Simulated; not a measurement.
```cif
data_structure
_symmetry_space_group_name_H-M 'P 1'
_symmetry_Int_Tables_number 1
_cell_length_a 3.5430
_cell_length_b 3.5430
_cell_length_c 17.3350
_cell_angle_alpha 90.000
_cell_angle_beta 90.000
_cell_angle_gamma 120.000
_cell_volume 188.45
loop_
_atom_site_label
_atom_site_type_symbol
_atom_site_fract_x
_atom_site_fract_y
_atom_site_fract_z
_atom_site_occupancy
Ni1 Ni 0.00000 0.00000 0.00000 1
Ni2 Ni 0.66667 0.33333 0.33333 1
Ni3 Ni 0.33333 0.66667 0.66667 1
Cl1 Cl 0.00000 0.00000 0.25000 1
Cl2 Cl 0.66667 0.33333 0.58333 1
Cl3 Cl 0.33333 0.66667 0.91667 1
Cl4 Cl 0.66667 0.33333 0.08333 1
Cl5 Cl 0.33333 0.66667 0.41667 1
Cl6 Cl 0.00000 0.00000 0.75000 1
```

Space group R-3m; not relaxed (largest force 1.3 eV/Å); computed pressure about −6 GPa in this cell; spin-polarised.

Theory: DFT, r2SCAN, PAW, plane waves, scalar-relativistic.

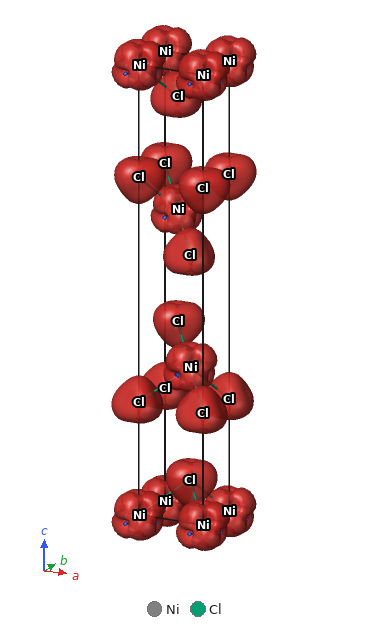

NiCl2. Isosurfaces of the spin density (up minus down) at +0.02 (red) and −0.02 e/Å³ (blue), seen slightly off an axis. Sticks mark near contacts.

Where is the spin, and how is it ordered?

Answer. The spin density sits on Ni: +1.6 μB (×3) in one cell of 9 atoms, with smaller moments on other sites: Cl (up to +0.16 μB): parallel moments, as they must be, since the calculation's own cell holds one magnetic site. The cell of the calculation (3 atoms) carries 2.0 μB of net spin moment.

Cost: the run behind this (3 atoms in its input) took 20 s (wall time) on 2 threads of Arm Neoverse V1, with a peak memory of 0.57 GiB. Command: `dft run input.yaml --threads 2 --pin off --max-ram 5120MiB --backend cpu --events-out ev --progress --plain --runs-dir out`. The host was shared with other jobs. The program was a development build.
